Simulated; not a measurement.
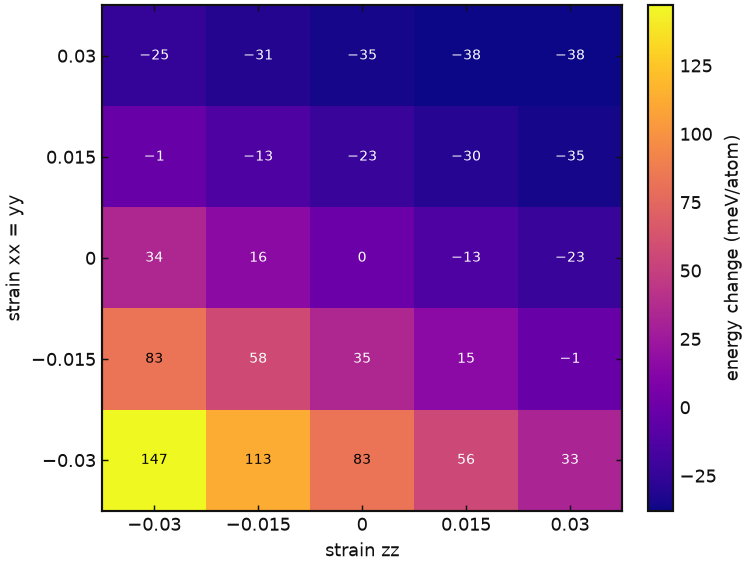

The figure shows the map of the energy change over strain zz and strain xx = yy.

How it was computed, with an electronic-structure code: biaxial strain in the xy plane and strain along z of a crystal, fractional coordinates fixed, by plane-wave density functional theory with PAW datasets, free energies less that of the undisturbed cell, pressure positive in compression. Level: PBEsol, no spin polarisation.

Question: For which of these solids was it computed?
A. MgI₂, P-3m1 (No. 164), 34.2 Å³/atom
B. Zn, P6_3/mmc (No. 194), 15.2 Å³/atom
C. AgO, F-43m (No. 216), 14.0 Å³/atom

Answer: C, AgO: energy change from −38 meV/atom to 147 meV/atom. The others give: MgI₂, energy change from 0.00 meV/atom to 26.84 meV/atom; Zn, energy change from −18.31 meV/atom to 68.24 meV/atom.

For AgO, limits of the calculation: no spin polarisation, a magnetic state may lie lower; reference crystal is not relaxed.

For MgI₂, limits of the calculation: reference crystal is not relaxed.

For Zn, limits of the calculation: reference crystal is not relaxed.

Time and hardware: 71 of the runs behind this (PBEsol single point; inputs of 2 to 3 atoms) took 3.1 to 26 s of wall time each (median 9.2 s), on one thread of Arm Neoverse V1 or Arm Neoverse V2. The hosts were shared, so the times are rough. The program was a development build.
